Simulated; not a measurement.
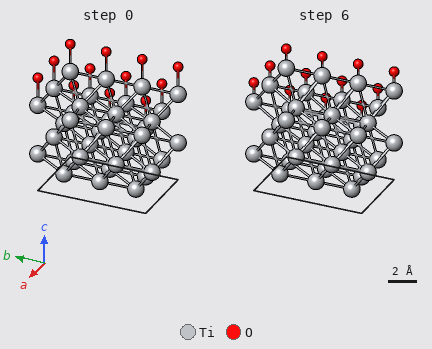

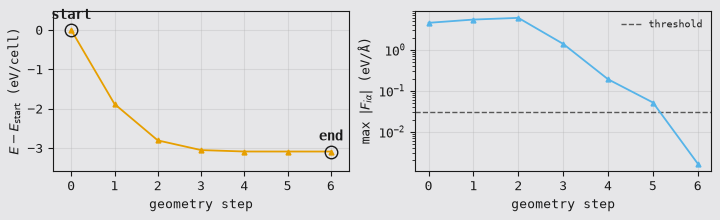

First and last geometry of a constrained relaxation of a slab of composition Ti₄O (cut from the Fm-3m phase), with the history of the run. Style: ball-and-stick. Shown: the 2 × 3 repeat of the cell, outlined in the plane, without the vacuum, from a free direction.

Case: O put at a top Ti site. The slab is the (1 0 0) face of Ti with O on it. 2 atoms are held fixed.

These are results of DFT PBEsol, scalar-relativistic, plane waves, PAW, not measurements.

The input:
```yaml
crystal:
  lattice:
    - [2.8679135958, 0.0, 0.0]
    - [0.0, 2.8679135958, 0.0]
    - [0.0, 0.0, 25.0837634544]
  atoms:
    - { symbol: Ti, position: [0.5, 0.5, 0.3388646212] }
    - { symbol: Ti, position: [0.0, 0.0, 0.4197105897] }
    - { symbol: Ti, position: [0.5, 0.5, 0.5045747292] }
    - { symbol: Ti, position: [0.0, 0.0, 0.579220464] }
    - { symbol: O, position: [0.0, 0.0, 0.6693185868] }
basis:
  ecutwfc: 420
kpoints:
  mp_grid: { grid: [10, 10, 1] }
hamiltonian:
  xc: pbesol
scf:
  occupations: { method: gaussian, width: 0.1 }
output:
  forces: true
  eigenvalues: true
  write_density: true
  write_potential: true
  elf: true
  volumetric_format: npy
relax:
  adjacent_minimum: "off"
  f_tol: 0.03
  max_steps: 70
  constraints: [{ sites: [0, 1] }]
efield:
  axis: 3
  dipole_correction: true
  ramp_width: 0.04
```

Launched with:
```bash
dft run input.yaml --threads 1 --pin off --max-ram 2560MiB --backend cpu --events-out ev --progress --plain --runs-dir out
```

Q: What do the curves and the structures tell?

A: It converged. The energy falls by 3.086 eV per cell of the calculation in 6 geometry steps. The largest force component left free by the constraints goes from 4.6 to 0.0017 eV/Å. The largest move is that of O5, 0.39 Å along the normal (−c). Largest moves by element: O 0.39 Å, Ti 0.28 Å. The cell doesn't change. Some distances before and after: Ti4–O5 2.260 → 1.589 Å, Ti3–Ti4 2.760 → 3.044 Å, Ti2–Ti3 2.940 → 2.858 Å. Cost: 2.7 min on 1 thread of Intel(R) Xeon(R) Platinum 8375C CPU @ 2.90GHz (Ice Lake), with other jobs on the host, peak memory 0.5 GiB.

Limits of the set-up: the periodic images lie only 2.9 Å apart, so the values are limited by the cell's size.
